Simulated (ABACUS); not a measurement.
**Run report: Ag, band-structure run**

- system: Ag (Fm-3m, 1 atom in the cell)
- method: Kohn-Sham DFT of a periodic cell, TASK, SG15 ONCV 1.2 PBE, no spin polarisation (ABACUS 3.10.1)

The structure derives from an entry of the Crystallography Open Database. It belongs to a series of runs on one base structure; here: bands on the converged density.

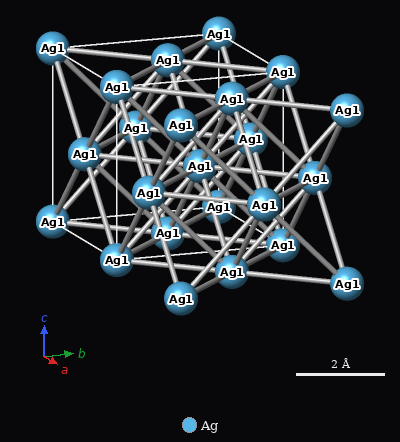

Figure 1. The structure as given in the input (ball-and-stick view of the cell 4 times as large as that of the calculation, set on its symmetry axes, repeated 2 × 1 × 1, seen slightly off an axis; atoms are numbered from 1 in the order of the input).

## Summary

```csv
quantity,value
outcome,converged
space group (tolerance 0.01 Å),Fm-3m (225)
electrons treated,19
Fermi energy of the self-consistent step,22.084 eV
hardware,"4 threads of Intel Xeon @ 2.50GHz (Skylake/Cascade Lake), 16 GiB of memory available, shared host"
wall time,29 s (CPU time 1.9 min)
peak memory,0.36 GiB
```

## Input file
```
INPUT_PARAMETERS
suffix              Ag
calculation         nscf
basis_type          pw
pseudo_dir          ./
symmetry            -1
dft_functional      MGGA_X_TASK+LDA_C_PW
ecutwfc             95.0
pseudo_rcut         10
nspin               1
nbands              20
ks_solver           dav
smearing_method     fd
smearing_sigma      0.00367493
scf_thr             1e-08
scf_nmax            100
mixing_type         broyden
mixing_beta         0.7
mixing_tau          1
init_chg            file
pw_diag_thr         1e-07
out_band            1
kpar                4
```

## File STRU
```
ATOMIC_SPECIES
Ag 107.8682 Ag_ONCV_PBE-1.2.upf

LATTICE_CONSTANT
1.8897261246

LATTICE_VECTORS
0.0000000000 2.0427500000 2.0427500000
2.0427500000 0.0000000000 2.0427500000
2.0427500000 2.0427500000 0.0000000000

ATOMIC_POSITIONS
Cartesian

Ag
0.0
1
0.0000000000 0.0000000000 0.0000000000 1 1 1
```

## File KPT
```
K_POINTS
12
Line
0.00000000 0.00000000 0.00000000 10 // G
0.50000000 0.00000000 0.50000000 10 // X
0.50000000 0.25000000 0.75000000 10 // W
0.37500000 0.37500000 0.75000000 10 // K
0.00000000 0.00000000 0.00000000 10 // G
0.50000000 0.50000000 0.50000000 10 // L
0.62500000 0.25000000 0.62500000 10 // U
0.50000000 0.25000000 0.75000000 10 // W
0.50000000 0.50000000 0.50000000 10 // L
0.37500000 0.37500000 0.75000000 1 // K
0.62500000 0.25000000 0.62500000 10 // U
0.50000000 0.00000000 0.50000000 1 // X
```

Launched with:
```bash
OMP_NUM_THREADS=1 mpirun -np 4 abacus > log
```

## Output
```
ABACUS v3.10.1

               Atomic-orbital Based Ab-initio Computation at UStc

 ------------------------------------------------------------------------------------

 READING GENERAL INFORMATION
                           global_out_dir = OUT.Ag/
                           global_in_card = INPUT
                               pseudo_dir = ./
                              orbital_dir =
                                    DSIZE = 4
                                    GSIZE = 1

 READING UNITCELL INFORMATION
                                    ntype = 1
                  lattice constant (Bohr) = 1.88973
              lattice constant (Angstrom) = 1

 READING ATOM TYPE 1
                               atom label = Ag
                      L=0, number of zeta = 1
                      L=1, number of zeta = 1
                      L=2, number of zeta = 1
             number of atom for this type = 1

                        TOTAL ATOM NUMBER = 1
CARTESIAN COORDINATES ( UNIT =       1.889726124600 Bohr ).
    atom                   x                   y                   z     mag                  vx                  vy                  vz
tauc_Ag1            0.0000000000        0.0000000000        0.0000000000  0.0000        0.0000000000        0.0000000000        0.0000000000

                          Volume (Bohr^3) = 115.046
                             Volume (A^3) = 17.0481

 Lattice vectors: (Cartesian coordinate: in unit of a_0)
                   +0            +2.04275            +2.04275
             +2.04275                  +0            +2.04275
             +2.04275            +2.04275                  +0
 Reciprocal vectors: (Cartesian coordinate: in unit of 2 pi/a_0)
            -0.244768           +0.244768           +0.244768
            +0.244768           -0.244768           +0.244768
            +0.244768           +0.244768           -0.244768
 The esolver type has been set to : ksdft_pw

                PAO radial cut off (Bohr) = 10

 Read in pseudopotential file is Ag_ONCV_PBE-1.2.upf
                     pseudopotential type = NC
          exchange-correlation functional = PBE
                 nonlocal core correction = 0
                        valence electrons = 19
                                     lmax = 2
                           number of zeta = 0
                     number of projectors = 6
                           L of projector = 0
                           L of projector = 0
                           L of projector = 1
                           L of projector = 1
                           L of projector = 2
                           L of projector = 2
 XC functional updated to : MGGA_X_TASK+LDA_C_PW
          exchange-correlation functional = MGGA_X_TASK+LDA_C_PW
     initial pseudo atomic orbital number = 0

 SETUP THE ELECTRONS NUMBER
            electron number of element Ag = 19
      total electron number of element Ag = 19
            AUTOSET number of electrons:  = 19
                           occupied bands = 10
                                   NBANDS = 20
                                   NLOCAL = 9

%%%%%%%%%%%%%%%%%%%%%%%%%%%%%%%%%%%%%%%%%%%%%%%%%%%%%%%%%%%%%%%%%%%%%%%%%%%%%%%%%%%%%%%%%%%%%%%%%%%%%%%%%%
 Warning: the number of valence electrons in pseudopotential > 11 for Ag: [Kr] 4d10 5s1
 Pseudopotentials with additional electrons can yield (more) accurate outcomes, but may be less efficient.
 If you're confident that your chosen pseudopotential is appropriate, you can safely ignore this warning.
%%%%%%%%%%%%%%%%%%%%%%%%%%%%%%%%%%%%%%%%%%%%%%%%%%%%%%%%%%%%%%%%%%%%%%%%%%%%%%%%%%%%%%%%%%%%%%%%%%%%%%%%%%

 SETUP THE PLANE WAVE BASIS
 energy cutoff for charge/potential (unit:Ry) = 380
            fft grid for charge/potential = [ 36, 36, 36 ]
                        fft grid division = [ 1, 1, 1 ]
        big fft grid for charge/potential = [ 36, 36, 36 ]
                                     nbxx = 46656
                                     nrxx = 46656

 SETUP PLANE WAVES FOR CHARGE/POTENTIAL
                    number of plane waves = 14331
                         number of sticks = 769

 PARALLEL PW FOR CHARGE/POTENTIAL
     PROC   COLUMNS(POT)             PW
        1            769          14331
 --------------- sum -------------------
        1            769          14331
                            number of |g| = 193
                                  max |g| = 34.2094
                                  min |g| = 0

----------- Double Check Mixing Parameters Begin ------------
mixing_type: broyden
mixing_beta: 0.7
mixing_gg0: 1
mixing_gg0_min: 0.1
mixing_ndim: 8
----------- Double Check Mixing Parameters End ------------

 SETUP K-POINTS
                                    nspin = 1
                                   nkstot = 102
K-POINTS DIRECT COORDINATES
 KPOINTS    DIRECT_X    DIRECT_Y    DIRECT_Z  WEIGHT
       1  0.00000000  0.00000000  0.00000000  1.0000
       2  0.05000000  0.00000000  0.05000000  1.0000
       3  0.10000000  0.00000000  0.10000000  1.0000
       4  0.15000000  0.00000000  0.15000000  1.0000
       5  0.20000000  0.00000000  0.20000000  1.0000
       6  0.25000000  0.00000000  0.25000000  1.0000
       7  0.30000000  0.00000000  0.30000000  1.0000
       8  0.35000000  0.00000000  0.35000000  1.0000
       9  0.40000000  0.00000000  0.40000000  1.0000
      10  0.45000000  0.00000000  0.45000000  1.0000
      11  0.50000000  0.00000000  0.50000000  1.0000
      12  0.50000000  0.02500000  0.52500000  1.0000
      13  0.50000000  0.05000000  0.55000000  1.0000
      14  0.50000000  0.07500000  0.57500000  1.0000
      15  0.50000000  0.10000000  0.60000000  1.0000
      16  0.50000000  0.12500000  0.62500000  1.0000
      17  0.50000000  0.15000000  0.65000000  1.0000
      18  0.50000000  0.17500000  0.67500000  1.0000
      19  0.50000000  0.20000000  0.70000000  1.0000
      20  0.50000000  0.22500000  0.72500000  1.0000
      21  0.50000000  0.25000000  0.75000000  1.0000
      22  0.48750000  0.26250000  0.75000000  1.0000
      23  0.47500000  0.27500000  0.75000000  1.0000
      24  0.46250000  0.28750000  0.75000000  1.0000
      25  0.45000000  0.30000000  0.75000000  1.0000
      26  0.43750000  0.31250000  0.75000000  1.0000
      27  0.42500000  0.32500000  0.75000000  1.0000
      28  0.41250000  0.33750000  0.75000000  1.0000
      29  0.40000000  0.35000000  0.75000000  1.0000
      30  0.38750000  0.36250000  0.75000000  1.0000
[... 72 further k points ...]

           k-point number in this process = 26
       minimum distributed K point number = 25

[... K-POINTS CARTESIAN COORDINATES: 26 rows ...]

[... K-POINTS DIRECT COORDINATES: 26 rows ...]

 SETUP PLANE WAVES FOR WAVE FUNCTIONS
     energy cutoff for wavefunc (unit:Ry) = 95
              fft grid for wave functions = [ 36, 36, 36 ]
                    number of plane waves = 2397
                         number of sticks = 241

 PARALLEL PW FOR WAVE FUNCTIONS
     PROC   COLUMNS(POT)             PW
        1            241           2397
 --------------- sum -------------------
        1            241           2397

 SETUP NONLOCAL PSEUDOPOTENTIALS IN PLANE WAVE BASIS
 Ag non-local projectors:
 projector 1 L=0
 projector 2 L=0
 projector 3 L=1
 projector 4 L=1
 projector 5 L=2
 projector 6 L=2
      TOTAL NUMBER OF NONLOCAL PROJECTORS = 18

 Init Non-Local PseudoPotential table :
 Init Non-Local-Pseudopotential done.

                                     npwx = 1820

 -------------------------------------------
 NONSELF-CONSISTENT
 -------------------------------------------
                                 init_chg = file
 try to read charge from file
 Read in the charge density: OUT.Ag//Ag-CHARGE-DENSITY.restart
 try to read kinetic energy density from file
 Read in the kinetic energy density: OUT.Ag//Ag-TAU-DENSITY.restart

 PW ALGORITHM --------------- ION=   1  ELEC=   1--------------------------------
 k(1/102) Iter steps (avg)=12 threshold=1e-07
 k(2/102) Iter steps (avg)=11 threshold=1e-07
 k(3/102) Iter steps (avg)=12 threshold=1e-07
 k(4/102) Iter steps (avg)=19 threshold=1e-07
 k(5/102) Iter steps (avg)=19 threshold=1e-07
 k(6/102) Iter steps (avg)=16 threshold=1e-07
 k(7/102) Iter steps (avg)=15 threshold=1e-07
 k(8/102) Iter steps (avg)=15 threshold=1e-07
 k(9/102) Iter steps (avg)=16 threshold=1e-07
 k(10/102) Iter steps (avg)=20 threshold=1e-07
 k(11/102) Iter steps (avg)=21 threshold=1e-07
 k(12/102) Iter steps (avg)=21 threshold=1e-07
 k(13/102) Iter steps (avg)=20 threshold=1e-07
 k(14/102) Iter steps (avg)=19 threshold=1e-07
 k(15/102) Iter steps (avg)=18 threshold=1e-07
 k(16/102) Iter steps (avg)=18 threshold=1e-07
 k(17/102) Iter steps (avg)=18 threshold=1e-07
 k(18/102) Iter steps (avg)=16 threshold=1e-07
 k(19/102) Iter steps (avg)=16 threshold=1e-07
 k(20/102) Iter steps (avg)=15 threshold=1e-07
 k(21/102) Iter steps (avg)=16 threshold=1e-07
 k(22/102) Iter steps (avg)=16 threshold=1e-07
 k(23/102) Iter steps (avg)=16 threshold=1e-07
 k(24/102) Iter steps (avg)=17 threshold=1e-07
 k(25/102) Iter steps (avg)=20 threshold=1e-07
 k(26/102) Iter steps (avg)=23 threshold=1e-07
[... levels at 26 k points of this process ...]

 Density error is 0.00000000000
                          Error Threshold = 1.00000000000e-07
----------------------------------------------------------
     Energy           Rydberg                 eV
----------------------------------------------------------
 E_KohnSham     -285.2149776404      -3880.5488508517
 E_KS(sigma->0) -285.2149492062      -3880.5484639845
 E_Harris       -285.2149776404      -3880.5488508517
 E_band         -15.7780788431       -214.6717757588
 E_one_elec     -109.5892773814      -1491.0386120900
 E_Hartree      63.4612760336        863.4349564078
 E_xc           -24.7043876781       -336.1204380235
 E_Ewald        -214.3825317460      -2916.8239834117
 E_entropy(-TS) -0.0000568684        -0.0007737343
 E_descf        0.0000000000         0.0000000000
 E_exx          0.0000000000         0.0000000000
 E_Fermi        1.7823871763         24.2506216403
----------------------------------------------------------

 charge density convergence is achieved
 final etot is -3880.5488509 eV
 EFERMI = 24.250621640 eV

 STATE ENERGY(eV) AND OCCUPATIONS    NSPIN == 1
 1/26 kpoint (Cartesian) = 0.0000 0.0000 0.0000 (1807 pws)
       1       -79.1598      0.0196078
       2       -39.3732      0.0196078
       3       -39.3732      0.0196078
       4       -39.3732      0.0196078
       5        11.8138      0.0196078
       6        15.7437      0.0196078
       7        15.7437      0.0196078
       8        15.7437      0.0196078
       9        16.9554      0.0196078
      10        16.9554      0.0196078
      11        40.8739        0.00000
      12        45.1060        0.00000
      13        45.1060        0.00000
      14        45.1060        0.00000
      15        50.5613        0.00000
      16        52.6517        0.00000
      17        52.6517        0.00000
      18        52.6517        0.00000
      19        56.3198        0.00000
      20        56.3198        0.00000

 2/26 kpoint (Cartesian) = 0.0000 0.024477 0.0000 (1820 pws)
       1       -79.1588      0.0196078
       2       -39.3795      0.0196078
       3       -39.3756      0.0196078
       4       -39.3756      0.0196078
       5        11.9443      0.0196078
       6        15.6925      0.0196078
       7        15.7899      0.0196078
       8        15.7899      0.0196078
       9        16.9039      0.0196078
      10        16.9767      0.0196078
      11        40.9266        0.00000
      12        44.5282        0.00000
      13        44.8083        0.00000
      14        44.8083        0.00000
      15        51.3981        0.00000
      16        52.3161        0.00000
      17        52.3161        0.00000
      18        52.8494        0.00000
      19        55.0391        0.00000
      20        57.1420        0.00000

 3/26 kpoint (Cartesian) = 0.0000 0.048954 0.0000 (1820 pws)
       1       -79.1560      0.0196078
       2       -39.3977      0.0196078
       3       -39.3826      0.0196078
       4       -39.3826      0.0196078
       5        12.3261      0.0196078
       6        15.5460      0.0196078
       7        15.9267      0.0196078
       8        15.9267      0.0196078
       9        16.7635      0.0196078
      10        17.0389      0.0196078
      11        41.0741        0.00000
      12        43.4289        0.00000
      13        43.9166        0.00000
      14        43.9166        0.00000
      15        51.5427        0.00000
      16        52.0345        0.00000
      17        52.0345        0.00000
      18        53.4436        0.00000
      19        54.1659        0.00000
      20        58.8762        0.00000

 4/26 kpoint (Cartesian) = 0.0000 0.073430 0.0000 (1808 pws)
       1       -79.1516      0.0196078
       2       -39.4258      0.0196078
       3       -39.3936      0.0196078
       4       -39.3936      0.0196078
       5        12.9200      0.0196078
       6        15.3238      0.0196078
       7        16.1486      0.0196078
       8        16.1486      0.0196078
       9        16.5863      0.0196078
      10        17.1366      0.0196078
      11        41.2887        0.00000
      12        42.3841        0.00000
      13        42.5511        0.00000
      14        42.5511        0.00000
      15        48.5706        0.00000
      16        52.3285        0.00000
      17        52.3285        0.00000
      18        54.4355        0.00000
      19        56.5549        0.00000
      20        60.8656        0.00000

 5/26 kpoint (Cartesian) = 0.0000 0.097907 0.0000 (1808 pws)
       1       -79.1460      0.0196078
       2       -39.4610      0.0196078
       3       -39.4074      0.0196078
       4       -39.4074      0.0196078
       5        13.6106      0.0196078
       6        15.0531      0.0196078
       7        16.4450      0.0196078
       8        16.4450      0.0196078
       9        16.5077      0.0196078
      10        17.2614      0.0196078
      11        40.9495        0.00000
      12        40.9495        0.00000
      13        41.4901        0.00000
      14        41.5358        0.00000
      15        45.4050        0.00000
      16        53.1834        0.00000
      17        53.1834        0.00000
      18        55.8196        0.00000
      19        59.3139        0.00000
      20        61.3373        0.00000

 6/26 kpoint (Cartesian) = 0.0000 0.12238 0.0000 (1812 pws)
       1       -79.1399      0.0196078
       2       -39.4995      0.0196078
       3       -39.4227      0.0196078
       4       -39.4227      0.0196078
       5        14.1104      0.0196078
       6        14.7643      0.0196078
       7        16.7989      0.0196078
       8        16.7989      0.0196078
       9        16.8399      0.0196078
      10        17.4020      0.0196078
      11        39.3178        0.00000
      12        39.3178        0.00000
      13        40.3583        0.00000
      14        41.7837        0.00000
      15        42.7700        0.00000
      16        54.4932        0.00000
      17        54.4932        0.00000
      18        57.5780        0.00000
      19        60.3916        0.00000
      20        61.7262        0.00000

[... levels at 20 further k points ...]

 --------------------------------------------
 !FINAL_ETOT_IS -3880.548850851675 eV
 --------------------------------------------

 Output bands in file: OUT.Ag/BANDS_1.dat
```

## Standard output
```
ABACUS v3.10.14,Local thread limit: 96

               Atomic-orbital Based Ab-initio Computation at UStc

 dft_functional readin is: MGGA_X_TASK+LDA_C_PW
 dft_functional in pseudopot file is: PBE
 Please make sure this is what you need

%%%%%%%%%%%%%%%%%%%%%%%%%%%%%%%%%%%%%%%%%%%%%%%%%%%%%%%%%%%%%%%%%%%%%%%%%%%%%%%%%%%%%%%%%%%%%%%%%%%%%%%%%
 Warning: the number of valence electrons in pseudopotential > 11 for Ag: [Kr] 4d10 5s1
 Pseudopotentials with additional electrons can yield (more) accurate outcomes, but may be less efficient.
 If you're confident that your chosen pseudopotential is appropriate, you can safely ignore this warning.
%%%%%%%%%%%%%%%%%%%%%%%%%%%%%%%%%%%%%%%%%%%%%%%%%%%%%%%%%%%%%%%%%%%%%%%%%%%%%%%%%%%%%%%%%%%%%%%%%%%%%%%%%

 UNIFORM GRID DIM        : 36 * 36 * 36
 UNIFORM GRID DIM(BIG)   : 36 * 36 * 36
func,idMGGA_X_TASK 707
func,idLDA_C_PW 12
 ---------------------------------------------------------
 ---------------------------------------------------------
 SPIN    KPOINTS         PROCESSORS  THREADS
 1       102             4           4
 ---------------------------------------------------------
 Use plane wave basis
 ---------------------------------------------------------
 ELEMENT NATOM       XC
 Ag      1
 ---------------------------------------------------------
 Initial plane wave basis and FFT box
 ---------------------------------------------------------
 -------------------------------------------
 NONSELF-CONSISTENT :
 -------------------------------------------
 START CHARGE      : file
 ITER       ETOT/eV          EDIFF/eV         DRHO         DKIN     TIME/s
 DA1     -3.88054885e+03   0.00000000e+00   0.0000e+00   0.0000e+00  28.74
```
